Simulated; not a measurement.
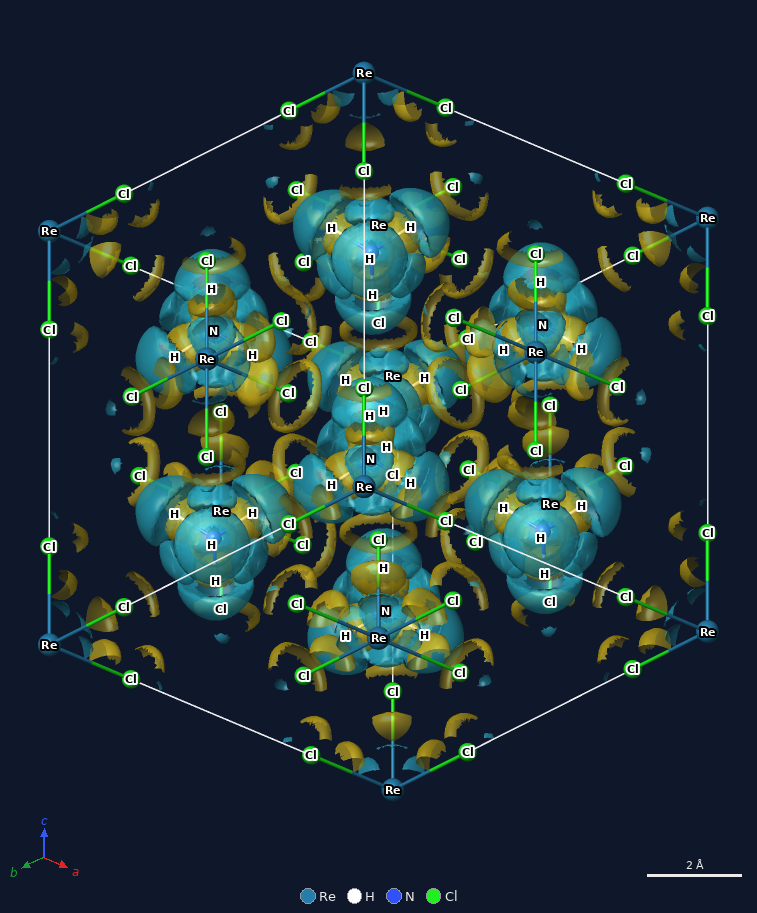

Figure 1: ReH8N2Cl6. Deformation density (self-consistent density less superposed neutral spherical atoms): yellow surfaces at +0.05 and cyan ones at −0.05 e/Å³, in the conventional cell seen at an oblique angle (the regions close to the nuclei are left out). Cores are masked to 0.9 Å (Re), 0.4 Å (H), 0.6 Å (N) and 0.7 Å (Cl).

Space group Fm-3m; not relaxed (largest force 0.4 eV/Å); spin-polarised. Net moment 3.0 μB in the 17-atom cell of the calculation; not all magnetic orders were tried. The cell comes from a database of computed structures, not from a measurement.

Level of theory: DFT PBEsol, scalar-relativistic, plane waves, PAW.

The plotted fields are those of the smooth pseudo-waves, so they aren't physical inside the PAW spheres.

ReH8N2Cl6, 68 atoms, a = 10.02 Å, b = 10.02 Å, c = 10.02 Å, α = 90.00°, β = 90.00°, γ = 90.00°.

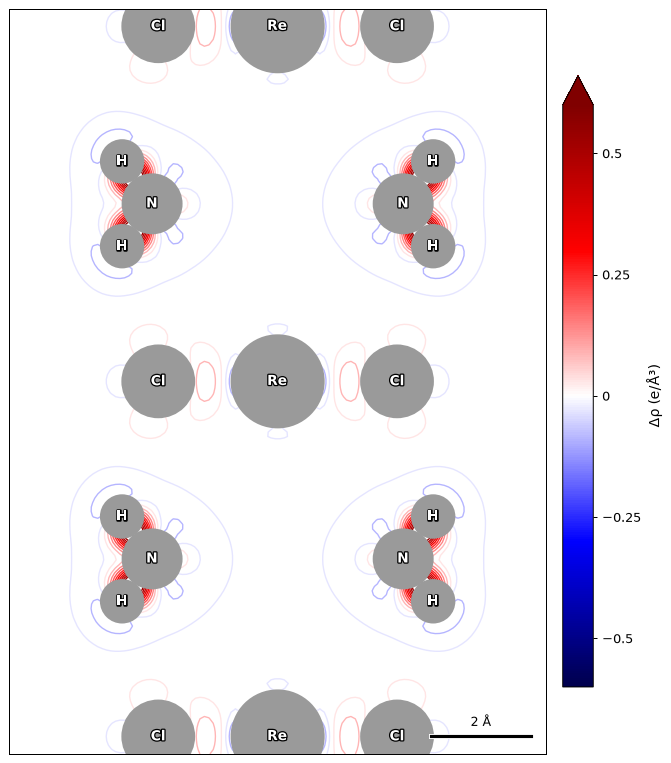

Second picture: a map on the (110) plane of the conventional cell, with grey discs over the atomic cores.

> What does the deformation density say about the bonding?

H–N (1.04 Å): Δρ is +0.69 e/Å³ at the midpoint (inside or at the edge of a masked core, so read it with care).
- Cl–Re (2.38 Å): Δρ is +0.07 e/Å³ at the midpoint.
- Over the whole cell, outside the masked cores, the largest gain lies in the shortest H–N contact, between the masked cores, and the largest loss lies at the edge of the masked core of H.
- In all about 0.17 e an atom is rearranged against the free atoms.
- Bader charges: Re +1.66, H +0.49, N −1.13 and Cl −0.56 e.

> Does the calculation give a gap?

It is gapped, with a Kohn–Sham gap of 0.87 eV at the computed k-points.

The run took 89 s on 4 threads of Arm Neoverse N1 (shared host), peak memory 0.9 GiB.
